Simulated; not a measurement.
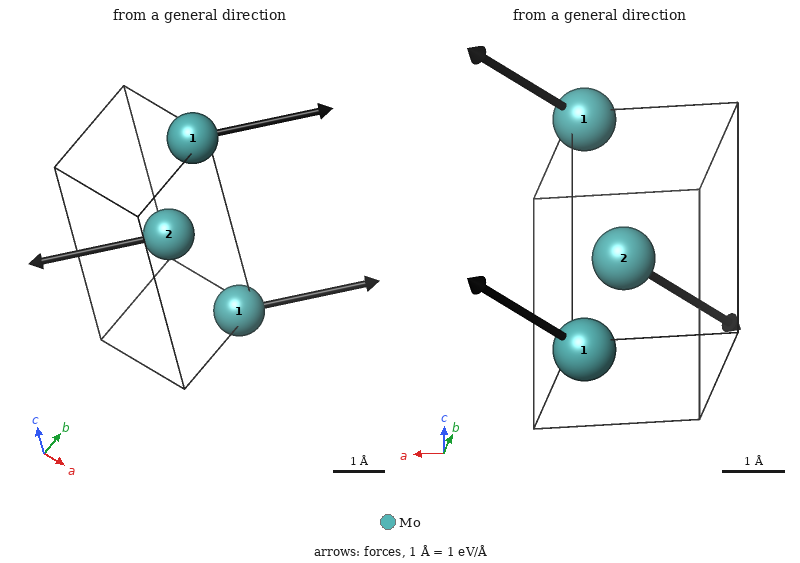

The crystal in a spheres-only representation, seen from two general directions. The simulation cell is drawn as a box. The arrows are the computed forces on the atoms.

System: Mo. Run with DFT PBEsol, scalar-relativistic, plane waves, PAW and these settings: plane-wave cutoff 420 eV, a 24×24×14 mesh of k-points, Gaussian smearing of 0.15 eV, no spin polarisation.

Is the structure at a minimum of the energy?

No. The atoms still feel forces of up to about 2.4 eV/Å, far above a usual threshold of 0.01 to 0.03 eV/Å.

Which atom is pushed hardest?

Mo1 and Mo2, about 2.4 eV/Å.

The structure comes from a structure as deposited in the Crystallography Open Database. The cell was then strained or its atoms displaced on purpose. An electronic-structure calculation with the program was run on it.

Timing: the PBEsol single point behind this (2 atoms in its input) took 20 s on 2 threads of Arm Neoverse V1, with a peak memory of 0.79 GiB. The host was shared with other jobs. The program was a development build.
